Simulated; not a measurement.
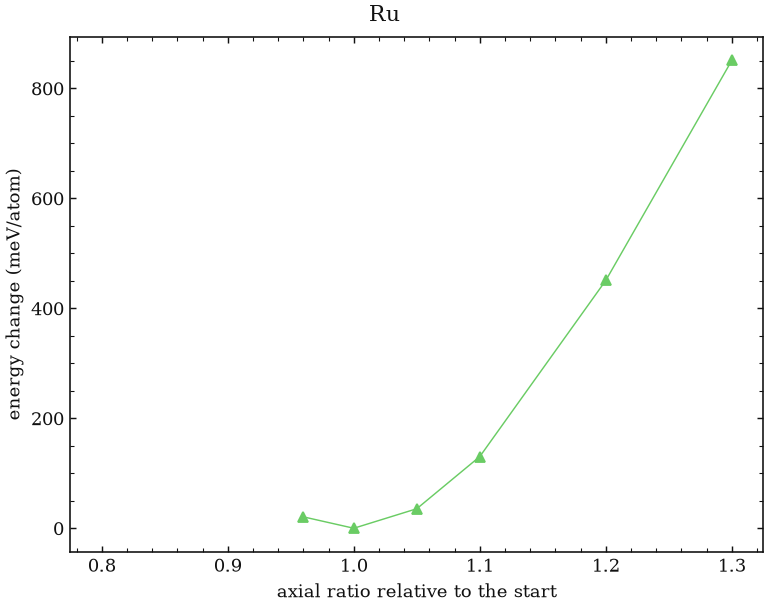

Plotted: energy change against relative axial ratio for Ru, space group P6_3/mmc (No. 194).

Structure:
```
CELL_PARAMETERS angstrom
2.68952 0.00000 0.00000
-1.34476 2.32920 0.00000
0.00000 0.00000 4.25192
ATOMIC_POSITIONS crystal
Ru 0.33333 0.66667 0.25000
Ru 0.66667 0.33333 0.75000
```

Method: deformation of a crystal at fixed volume, lengths along the axis scaled against those across it, fractional coordinates fixed, by plane-wave density functional theory with PAW datasets, free energies less that of the undisturbed cell; scalar-relativistic. Level: PBEsol, no spin polarisation.

```json
{"setting": "wave cutoff", "value": "420 eV"}
{"setting": "k mesh", "value": "30×30×16"}
{"setting": "occupations", "value": "Gaussian"}
{"setting": "smearing width", "value": "0.15 eV"}
{"setting": "k shift", "value": "(0, 0, 0) (mesh steps)"}
{"setting": "start", "value": "relaxed"}
{"setting": "path", "value": "axial"}
{"setting": "axis direction", "value": "(0, 0, 1) (Cartesian unit vector)"}
```

The points at relative axial ratio 0.80, 0.85 and 0.92 are left out of the plot. What values does the calculation give there?

```json
{"axial ratio relative to the start": "0.80", "energy change (meV/atom)": "541"}
{"axial ratio relative to the start": "0.85", "energy change (meV/atom)": "313"}
{"axial ratio relative to the start": "0.92", "energy change (meV/atom)": "88"}
```

Keep in mind: the atomic fractions, and in a volume scan the shape, are frozen while scaling, which makes layered, chain and framework solids too stiff.

Time and hardware: 9 of the runs behind this (PBEsol single point; inputs of 2 atoms) took 20 to 29 s of wall time each (median 22 s), on one thread of Arm Neoverse V1. Launch command: `dft run input.yaml --threads 1 --pin off --max-ram 2560MiB --backend cpu --events-out ev --progress --plain --runs-dir out`. The hosts were shared, and the program was a development build.
